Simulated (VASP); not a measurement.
## Cu3Au: band-structure run (part 1 of 2)

Cu3Au (Pm-3m, 4 atoms in the cell), computed with Kohn-Sham DFT of a periodic cell, M06-L, VASP PAW PBE potentials, recommended (VASP 6.6.1).

The structure derives from an entry of the Crystallography Open Database. The run did not end well.

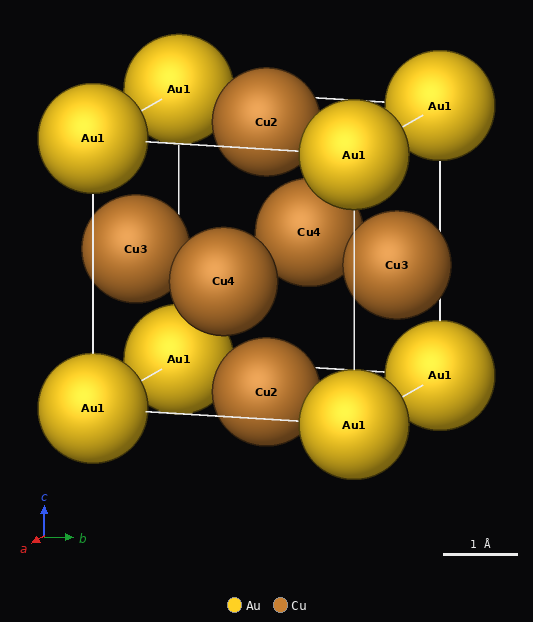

*The structure as given in the input (spheres-only view of the cell of the calculation, seen slightly off an axis; atoms are numbered from 1 in the order of the input).*

**INCAR**
```
SYSTEM = Cu3Au
PREC = Accurate
ENCUT = 520
EDIFF = 1E-6
ISMEAR = -1
SIGMA = 0.05
LREAL = .False.
LASPH = .True.
NELM = 80
ALGO = Normal
ISIF = 2
LWAVE = .False.
LCHARG = .False.
LMAXMIX = 4
METAGGA = M06L
LMIXTAU = .True.
NBANDS = 30
```

**KPOINTS**
```
regular mesh
0
Gamma
  7 7 7
  0 0 0
```

**KPOINTS_OPT**
```
path GXMGRX,MR
15
line-mode
reciprocal
 0.0000000000  0.0000000000  0.0000000000  G
 0.0000000000  0.5000000000  0.0000000000  X

 0.0000000000  0.5000000000  0.0000000000  X
 0.5000000000  0.5000000000  0.0000000000  M

 0.5000000000  0.5000000000  0.0000000000  M
 0.0000000000  0.0000000000  0.0000000000  G

 0.0000000000  0.0000000000  0.0000000000  G
 0.5000000000  0.5000000000  0.5000000000  R

 0.5000000000  0.5000000000  0.5000000000  R
 0.0000000000  0.5000000000  0.0000000000  X

 0.5000000000  0.5000000000  0.0000000000  M
 0.5000000000  0.5000000000  0.5000000000  R
```

**POSCAR**
```
Cu3Au
1.0
    3.7400000000      0.0000000000      0.0000000000
    0.0000000000      3.7400000000      0.0000000000
    0.0000000000      0.0000000000      3.7400000000
Au Cu
1 3
Direct
    0.0000000000      0.0000000000      0.0000000000
    0.5000000000      0.5000000000      0.0000000000
    0.5000000000      0.0000000000      0.5000000000
    0.0000000000      0.5000000000      0.5000000000
```

Machine: 1 thread of AMD EPYC (Zen 3), 200 GiB of memory available, shared host.

Launch command:
```bash
cat potpaw_PBE.64/Au/POTCAR potpaw_PBE.64/Cu/POTCAR > POTCAR
mpirun -np 1 vasp_std > vasp.out
```

**OSZICAR**
```
N       E                     dE             d eps       ncg     rms          rms(c)
DAV:   1     0.664497549419E+03    0.66450E+03   -0.55809E+04  1688   0.125E+04
DAV:   2     0.187240675162E+02   -0.64577E+03   -0.60065E+03  2400   0.213E+03
DAV:   3    -0.309782893066E+03   -0.32851E+03   -0.30841E+03  2400   0.116E+03
DAV:   4    -0.568468215817E+03   -0.25869E+03   -0.24451E+03  2400   0.111E+03
DAV:   5    -0.858496313831E+03   -0.29003E+03   -0.27619E+03  2400   0.113E+03    0.159E+02
DAV:   6    -0.157760897470E+04   -0.71911E+03   -0.19946E+04  1474   0.281E+03    0.728E+01
DAV:   7    -0.448067573928E+05   -0.43229E+05   -0.42944E+05  2400   0.130E+03    0.164E+02
DAV:   8    -0.431837956072E+06   -0.38703E+06   -0.37349E+06  2400   0.716E+04    0.125E+02
DAV:   9    -0.176688226015E+05    0.41417E+06   -0.25015E+05  2378   0.574E+03    0.675E+02
DAV:  10    -0.207505204682E+06   -0.18984E+06   -0.18579E+06  2296   0.949E+03    0.222E+02
[... 196 further cycles ...]
DAV:  18    -0.651775147596E+07   -0.72301E+00     2392
DAV:  19    -0.651775182106E+07   -0.34510E+00     2312
DAV:  20    -0.651775199802E+07   -0.17696E+00     2032
DAV:  21    -0.651775208229E+07   -0.84273E-01     1920
DAV:  22    -0.651775212427E+07   -0.41974E-01     1920
DAV:  23    -0.651775214461E+07   -0.20340E-01     1848
DAV:  24    -0.651775215452E+07   -0.99118E-02     1712
DAV:  25    -0.651775215952E+07   -0.50062E-02     1632
DAV:  26    -0.651775216200E+07   -0.24723E-02     1536
DAV:  27    -0.651775216323E+07   -0.12367E-02     1488
```

**Parts of OUTCAR**
```
SYSTEM = Cu3Au
   PREC = Accurate
   ENCUT = 520
   EDIFF = 1E-6
   ISMEAR = -1
   LREAL = .False.
   LASPH = .True.
   NELM = 80
   ISIF = 2
   METAGGA = M06L

 ion  position               nearest neighbor table
   1  0.000  0.000  0.000-   2 2.64   3 2.64   4 2.64   3 2.64   4 2.64   2 2.64   4 2.64   4 2.64
                             2 2.64   3 2.64   3 2.64   2 2.64
   2  0.500  0.500  0.000-   1 2.64   3 2.64   4 2.64   3 2.64   4 2.64   1 2.64   3 2.64   3 2.64
                             1 2.64   4 2.64   4 2.64   1 2.64
   3  0.500  0.000  0.500-   1 2.64   2 2.64   4 2.64   1 2.64   2 2.64   2 2.64   4 2.64   2 2.64
                             1 2.64   4 2.64   1 2.64   4 2.64
   4  0.000  0.500  0.500-   1 2.64   2 2.64   3 2.64   1 2.64   2 2.64   1 2.64   3 2.64   1 2.64
                             2 2.64   3 2.64   2 2.64   3 2.64

  LATTYP: Found a simple cubic cell.
 ALAT       =     3.7400000000

  Lattice vectors:

 A1 = (   3.7400000000,   0.0000000000,   0.0000000000)
 A2 = (   0.0000000000,   3.7400000000,   0.0000000000)
 A3 = (   0.0000000000,   0.0000000000,   3.7400000000)

Analysis of symmetry for initial positions (statically):
=====================================================================
 Subroutine PRICEL returns:
 Original cell was already a primitive cell.

 Routine SETGRP: Setting up the symmetry group for a
 simple cubic supercell.

 Subroutine GETGRP returns: Found 48 space group operations
 (whereof 48 operations were pure point group operations)
 out of a pool of 48 trial point group operations.

The static configuration has the point symmetry O_h .

Analysis of symmetry for dynamics (positions and initial velocities):
=====================================================================
 Subroutine PRICEL returns:
 Original cell was already a primitive cell.

 Routine SETGRP: Setting up the symmetry group for a
 simple cubic supercell.

 Subroutine GETGRP returns: Found 48 space group operations
 (whereof 48 operations were pure point group operations)
 out of a pool of 48 trial point group operations.

The dynamic configuration has the point symmetry O_h .

 Subroutine INISYM returns: Found 48 space group operations
 (whereof 48 operations are pure point group operations),
 and found     1 'primitive' translations

----------------------------------------------------------------------------------------

                                     Primitive cell

  volume of cell :      52.3136

  direct lattice vectors                    reciprocal lattice vectors
     3.740000000  0.000000000  0.000000000     0.267379679  0.000000000  0.000000000
     0.000000000  3.740000000  0.000000000     0.000000000  0.267379679  0.000000000
     0.000000000  0.000000000  3.740000000     0.000000000  0.000000000  0.267379679

  length of vectors
     3.740000000  3.740000000  3.740000000     0.267379679  0.267379679  0.267379679

  position of ions in fractional coordinates (direct lattice)
     0.000000000  0.000000000  0.000000000
     0.500000000  0.500000000  0.000000000
     0.500000000  0.000000000  0.500000000
     0.000000000  0.500000000  0.500000000

  ion indices of the primitive-cell ions
   primitive index   ion index
                 1           1
                 2           2
                 3           3
                 4           4

----------------------------------------------------------------------------------------

 KPOINTS: regular mesh

Automatic generation of k-mesh.
 Grid dimensions read from file:
 generate k-points for:    7    7    7

 Generating k-lattice:

  Cartesian coordinates                     Fractional coordinates (reciprocal lattice)
     0.038197097  0.000000000  0.000000000     0.142857143  0.000000000  0.000000000
     0.000000000  0.038197097  0.000000000     0.000000000  0.142857143  0.000000000
     0.000000000  0.000000000  0.038197097     0.000000000  0.000000000  0.142857143

  Length of vectors
     0.038197097  0.038197097  0.038197097

  Shift w.r.t. Gamma in fractional coordinates (k-lattice)
     0.000000000  0.000000000  0.000000000

 Subroutine IBZKPT returns following result:
 ===========================================

 Found     20 irreducible k-points:

 Following reciprocal coordinates:
            Coordinates               Weight
  0.000000  0.000000  0.000000      1.000000
  0.142857  0.000000  0.000000      6.000000
  0.285714  0.000000  0.000000      6.000000
  0.428571  0.000000  0.000000      6.000000
  0.142857  0.142857  0.000000     12.000000
  0.285714  0.142857  0.000000     24.000000
  0.428571  0.142857  0.000000     24.000000
  0.285714  0.285714  0.000000     12.000000
  0.428571  0.285714  0.000000     24.000000
  0.428571  0.428571  0.000000     12.000000
  0.142857  0.142857  0.142857      8.000000
  0.285714  0.142857  0.142857     24.000000
  0.428571  0.142857  0.142857     24.000000
  0.285714  0.285714  0.142857     24.000000
  0.428571  0.285714  0.142857     48.000000
  0.428571  0.428571  0.142857     24.000000
  0.285714  0.285714  0.285714      8.000000
  0.428571  0.285714  0.285714     24.000000
  0.428571  0.428571  0.285714     24.000000
  0.428571  0.428571  0.428571      8.000000
   k-points           NKPTS =     20   k-points in BZ     NKDIM =     20   number of bands    NBANDS=     30
   number of dos      NEDOS =    301   number of ions     NIONS =      4
   total plane-waves  NPLWV =  21952
   dimension x,y,z NGX =    28 NGY =   28 NGZ =   28
   dimension x,y,z NGXF=    56 NGYF=   56 NGZF=   56
   ions per type =               1   3
   NGX,Y,Z   is equivalent  to a cutoff of  12.45, 12.45, 12.45 a.u.
   NGXF,Y,Z  is equivalent  to a cutoff of  24.89, 24.89, 24.89 a.u.
 SYSTEM =  Cu3Au
   PREC   = accura    normal or accurate (medium, high low for compatibility)
   ISTART =      0    job   : 0-new  1-cont  2-samecut
   ICHARG =      2    charge: 1-file 2-atom 10-const
   ISPIN  =      1    spin polarized calculation?
   LNONCOLLINEAR =      F non collinear calculations
   LSORBIT =      F    spin-orbit coupling
   LASPH  =      T    aspherical Exc in radial PAW
   ENCUT  =  520.0 eV  38.22 Ry    6.18 a.u.   6.95  6.95  6.95*2*pi/ulx,y,z
   NELM   =     80;   NELMIN=  2; NELMDL= -5     # of ELM steps
   EDIFF  = 0.1E-05   stopping-criterion for ELM
   LREAL  =      F    real-space projection
   EDIFFG = 0.1E-04   stopping-criterion for IOM
   NSW    =      0    number of steps for IOM
   IBRION =     -1    ionic relax: 0-MD 1-quasi-New 2-CG
   NFREE  =      0    steps in history (QN), initial steepest desc. (CG)
   ISIF   =      2    stress and relaxation
   ISYM   =      2    0-nonsym 1-usesym 2-fastsym
   POTIM  = 0.5000    time-step for ionic-motion
   TEBEG  =    0.0;   TEEND  =   0.0 temperature during run
   PSTRESS=    0.0 pullay stress
   NELECT =      44.0000    total number of electrons
   NUPDOWN=      -1.0000    fix difference up-down
   EMIN   =  10.00;   EMAX   =-10.00  energy-range for DOS
   EFERMI =   0.00;   METHOD = LEGACY
   ISMEAR =    -1;   SIGMA  =   0.05  broadening in eV -4-tet -1-fermi 0-gaus
   EFERMI_NEDOS =   21; number of points for ismear=-14 and -15
   IALGO  =     38    algorithm
   IMIX   =      4    mixing-type and parameters
     AMIX     =   0.40;   BMIX     =  1.00
     AMIX_MAG =   1.60;   BMIX_MAG =  1.00
  volume/ion in A,a.u.               =      13.08        88.26
  Fermi-wavevector in a.u.,A,eV,Ry     =   1.545328  2.920247 32.491255  2.388040
  Thomas-Fermi vector in A             =   2.650723
   LORBIT       =      0    0 simple, 1 ext, 2 COOP (PROOUT), +10 PAW based schemes
   METAGGA = M06L    functional components
   LHFCALC =     F    Hartree Fock is set to
   AEXX    =    0.0000 exact exchange contribution
   IVDW    =     0    specifies the selected vdW correction
   LEPSILON=     F    determine dielectric tensor
   LRPA    =     F    only Hartree local field effects (RPA)
 non-spin polarized calculation
  energy-cutoff  :      520.00
  volume of cell :       52.31
 maximum number of plane-waves:      1422
 NGX is ok and might be reduce to    28
   NGX = 13   NGY = 13   NGZ = 13

 number of electron      44.0000060 magnetization

 Free energy of the ion-electron system (eV)
  ---------------------------------------------------
  ext. energy  EPLUGINS =         0.00000000
  ---------------------------------------------------
  free energy    TOTEN  =   -733140.40008325 eV

  energy without entropy =  -733140.39332998  energy(sigma->0) =  -733140.39670661

 E-fermi : ********     XC(G=0): -11.1987     alpha+bet :-13.6309

 val. band max:   -11078.1962638966   @ k =   0.4286   0.2857   0.1429
 cond. band min:  -11076.0774790146   @ k =   0.2857   0.2857   0.2857
 fundamental gap:      2.1187848820
 Fermi energy:    -11078.1229470432

 k-point     1 :       0.0000    0.0000    0.0000
  band No.  band energies     occupation
      1   **********      2.00000
      2   **********      2.00000
      3   **********      2.00000
      4   **********      2.00000
      5   **********      2.00000
      6   **********      2.00000
      7   **********      2.00000
      8   **********      2.00000
      9   **********      2.00000
     10   **********      2.00000
     11   **********      2.00000
     12   **********      2.00000
     13   **********      2.00000
     14   **********      2.00000
     15   **********      2.00000
     16   **********      2.00000
     17   **********      2.00000
     18   **********      2.00000
     19   **********      2.00000
     20   **********      2.00000
     21   **********      2.00000
     22   **********      2.00000
     23   **********      2.00000
     24   **********      0.00000
     25   **********      0.00000
     26   **********      0.00000
     27   -9836.5187      0.00000
     28   -9495.5902      0.00000
     29   -8735.3944      0.00000
     30   -8081.2570      0.00000

 k-point     2 :       0.1429    0.0000    0.0000
  band No.  band energies     occupation
      1   **********      2.00000
      2   **********      2.00000
      3   **********      2.00000
      4   **********      2.00000
      5   **********      2.00000
      6   **********      2.00000
      7   **********      2.00000
      8   **********      2.00000
      9   **********      2.00000
     10   **********      2.00000
     11   **********      2.00000
     12   **********      2.00000
     13   **********      2.00000
     14   **********      2.00000
     15   **********      2.00000
     16   **********      2.00000
     17   **********      2.00000
     18   **********      2.00000
     19   **********      2.00000
     20   **********      0.00000
     21   **********      0.00000
     22   -9893.0705      0.00000
     23   -9493.6148      0.00000
     24   -9077.3199      0.00000
     25   -8153.5610      0.00000
     26   -7676.8494      0.00000
     27   -7471.0682      0.00000
     28   -6925.7254      0.00000
     29   -6526.6559      0.00000
     30   -5947.8422      0.00000

 k-point     3 :       0.2857    0.0000    0.0000
  band No.  band energies     occupation
      1   **********      2.00000
      2   **********      2.00000
      3   **********      2.00000
      4   **********      2.00000
      5   **********      2.00000
      6   **********      2.00000
      7   **********      2.00000
      8   **********      2.00000
      9   **********      2.00000
     10   **********      2.00000
     11   **********      2.00000
     12   **********      2.00000
     13   **********      2.00000
     14   **********      2.00000
     15   **********      2.00000
     16   **********      2.00000
     17   **********      2.00000
     18   **********      2.00000
     19   **********      2.00000
     20   **********      2.00000
     21   **********      2.00000
     22   **********      2.00000
     23   **********      0.00000
     24   **********      0.00000
     25   **********      0.00000
     26   -9186.0863      0.00000
     27   -8608.3552      0.00000
     28   -8265.1644      0.00000
     29   -7961.5583      0.00000
     30   -7357.5951      0.00000

 k-point     4 :       0.4286    0.0000    0.0000
  band No.  band energies     occupation
      1   **********      2.00000
      2   **********      2.00000
      3   **********      2.00000
      4   **********      2.00000
      5   **********      2.00000
      6   **********      2.00000
      7   **********      2.00000
      8   **********      2.00000
      9   **********      2.00000
     10   **********      2.00000
     11   **********      2.00000
     12   **********      2.00000
     13   **********      2.00000
     14   **********      2.00000
     15   **********      2.00000
     16   **********      2.00000
     17   **********      2.00000
     18   **********      2.00000
     19   **********      2.00000
     20   **********      2.00000
     21   **********      2.00000
     22   **********      0.00000
     23   **********      0.00000
     24   **********      0.00000
     25   -9680.4070      0.00000
     26   -9217.2244      0.00000
     27   -8715.7576      0.00000
     28   -8339.0040      0.00000
     29   -8020.0266      0.00000
     30   -7297.9916      0.00000

 k-point     5 :       0.1429    0.1429    0.0000
  band No.  band energies     occupation
      1   **********      2.00000
      2   **********      2.00000
      3   **********      2.00000
      4   **********      2.00000
      5   **********      2.00000
      6   **********      2.00000
      7   **********      2.00000
      8   **********      2.00000
      9   **********      2.00000
     10   **********      2.00000
     11   **********      2.00000
     12   **********      2.00000
     13   **********      2.00000
     14   **********      2.00000
     15   **********      2.00000
     16   **********      2.00000
     17   **********      2.00000
     18   **********      2.00000
     19   **********      2.00000
     20   **********      2.00000
     21   **********      2.00000
     22   **********      0.00000
     23   **********      0.00000
     24   -9847.8573      0.00000
     25   -9419.3724      0.00000
     26   -9035.6688      0.00000
     27   -8424.7906      0.00000
     28   -8167.1261      0.00000
     29   -7569.1408      0.00000
     30   -7013.8167      0.00000
```

Run time: the M06-L band structure behind this (4 atoms in its input) was stopped at its time limit after 34 min of wall time on one MPI rank of AMD EPYC 7R43 (Zen 3). The machine was shared with other jobs, which can slow a run.
